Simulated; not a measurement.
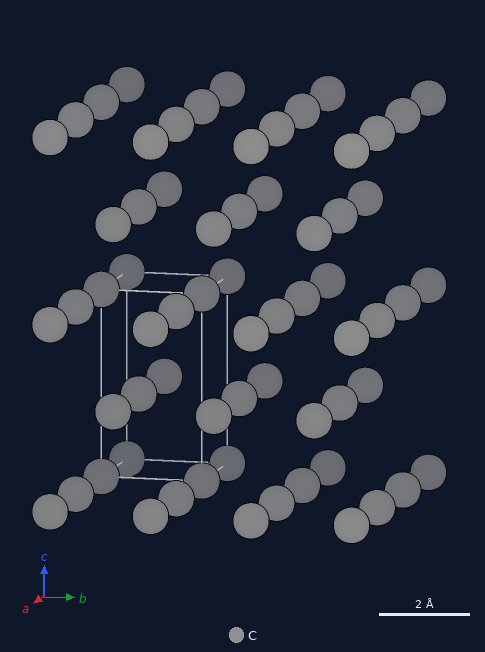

This is a symmetric starting cell of C (made from another compound by putting C in place of Sn). Style: ball-and-stick. Shown: the conventional cell (2 times the calculation's cell), repeated 3 × 3 × 2 with one cell outlined, slightly off an axis. Lengths and directions refer to the drawn axes.

Theory: DFT PBEsol, scalar-relativistic, plane waves, PAW. (plane-wave cutoff 420 eV; k-point mesh 24 × 24 × 24; occupations gaussian; smearing width 0.1 eV; no spin polarisation)

Now this is done to it. The cell is strained by +8.9 % along c and +2.9 % across it (volume +15.4 %), the atoms keeping their fractional coordinates. No relaxation follows. The starting cell wasn't computed here and needn't be at equilibrium, so the pressure needn't be due to the change alone.

> Predict the response.

The pressure is −35.7 GPa (not all of it need come from the change, since the unchanged cell can be under pressure at this level too). The principal stresses (compression positive) are −21.9 GPa along c and −42.6 GPa across it. All forces vanish by symmetry. The space group stays I4/mmm (No. 139).

The changed structure in the same view:

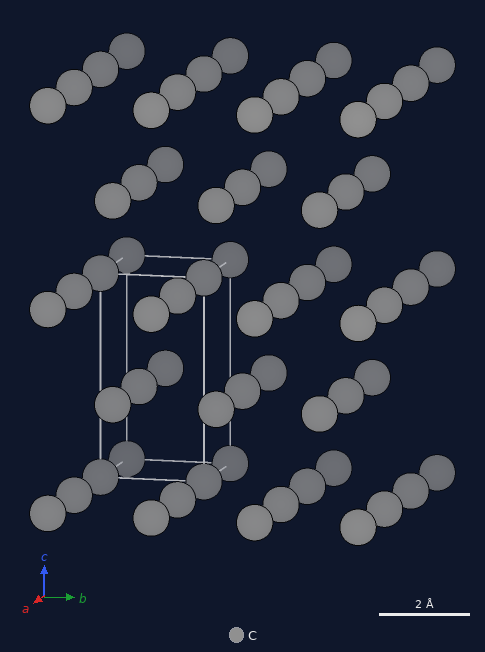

Run time: the PBEsol single point behind this needed 10 s (wall time) on one thread (processor not recorded). Command: `dft run input.yaml --threads 1 --pin off --max-ram 1331MiB --backend cpu --events-out ev --progress --plain --runs-dir out`. The program was a development build.
